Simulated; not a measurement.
Cell and atoms:

```xyz
2
Lattice="2.9100 0.0000 0.0000 0.0000 2.9100 0.0000 0.0000 0.0000 2.9100" Properties=species:S:1:pos:R:3 pbc="T T T"
V     1.4550    1.4550    1.4550
Fe    0.0000    0.0000    0.0000
```

### Describe what this structure looks like.

It has the composition VFe. It takes space group Pm-3m (No. 221) on a primitive cubic lattice. The structure is of the kind named caesium chloride (CsCl, B2) type. The cell comprises 1 formula unit: 1 V, 1 Fe. The coordination shell of V holds eight Fe in a cubic arrangement at 2.52 Å. Fe is linked to eight V in a cubic arrangement at 2.52 Å. Some metal-metal contacts may not be counted. The bonds build a three-dimensional framework.

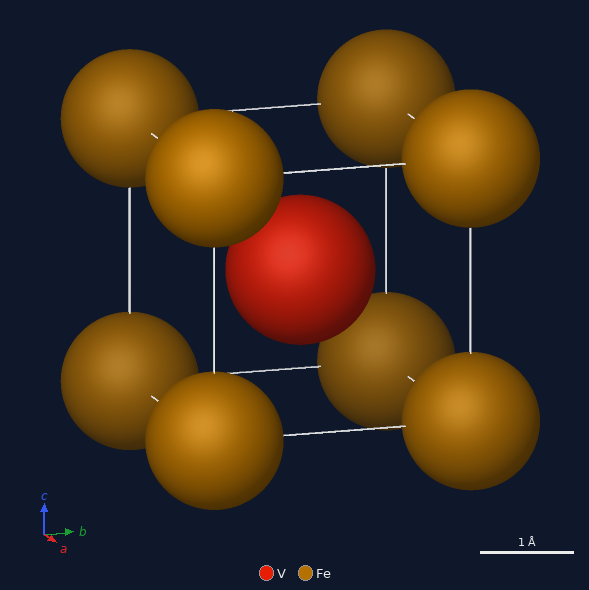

Spheres-only drawing of the structure, looking slightly off an axis. One conventional unit cell is outlined, and atoms on its boundary appear in each equivalent place. Colours: vanadium red, iron orange.

Origin of the cell: a structure as deposited in the Crystallography Open Database. Earlier steps of the study may have refined or changed the cell and positions. A calculation with the program used it as input.

At this level of theory the cell isn't at rest (stretched, at -5 GPa), so its distances can differ from those at equilibrium, the more so the softer the solid.

Run time: the PBE single point behind this (2 atoms in its input) needed 9.1 s on 2 threads (processor not recorded). The program was a development build.
